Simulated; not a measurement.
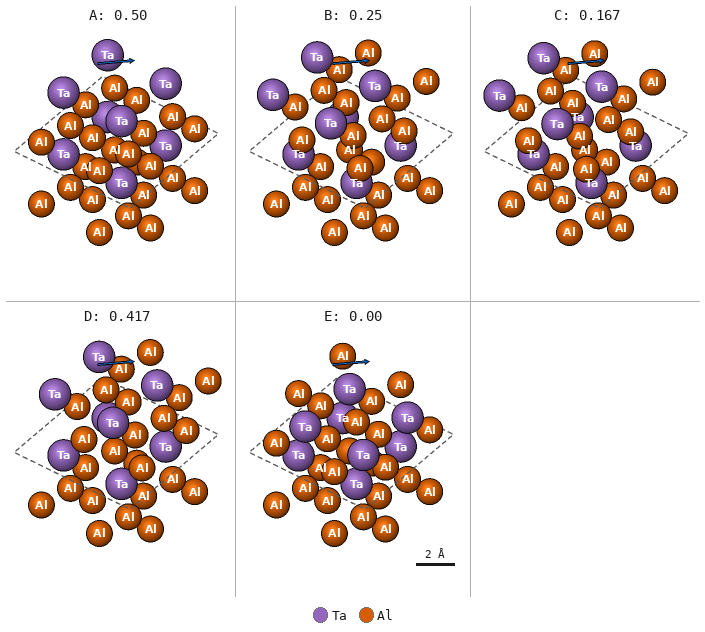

Solid TaAl₃ (I4/mmm): the crystal above a cut along the (0 0 1) plane of the conventional cell (between a plane of Al/Ta below and one of Al above, 2.14 Å apart) is slid rigidly by fractions of an in-plane lattice vector 5.46 Å long (a generalised stacking fault). One cut stands in each cell, which starts 17.1 Å high; nothing is relaxed, and the dashed outline marks the cut, the arrow on top the direction of slip. The picture is a spheres-only view of the layers on both sides of the cut, seen obliquely from above.

Level of theory: DFT PBE, scalar-relativistic, plane waves, PAW. Set-up: plane-wave cutoff 420 eV; k-point mesh 12 × 12 × 3; occupations gaussian; smearing width 0.15 eV; no spin polarisation. Energies (free energies at the smearing named) are counted from the relaxed crystal.

Rank the frames from lowest to highest energy.

Answer. Lowest first: E (the slip 0.00, 0 mJ/m²), A (the slip 0.50, 745 mJ/m²), D (the slip 0.417, 1109 mJ/m²), C (the slip 0.167, 1362 mJ/m²), B (the slip 0.25, 2090 mJ/m²). Over the whole scan: the curve starts and ends at zero, since a full lattice vector restores the crystal. Its highest computed point is 2090 mJ/m² at slip 0.25 and 0.75. The local minimum at 0.50 (745 mJ/m²) is a metastable fault on this line; the lower of the two humps that part it from the perfect crystal is 2090 mJ/m² high. The path is symmetric about half-way. Relaxation across the fault would lower the values.

Cost: 7 of the runs behind this (PBE single point; inputs of 16 atoms) took 35 s to 2.3 min of wall time each (median 83 s), on 2 threads of Arm Neoverse V1. Launch command: `dft run input.yaml --threads 2 --pin off --max-ram 5120MiB --backend cpu --events-out ev --progress --plain --runs-dir out`. The hosts were shared with other jobs. The program was a development build.
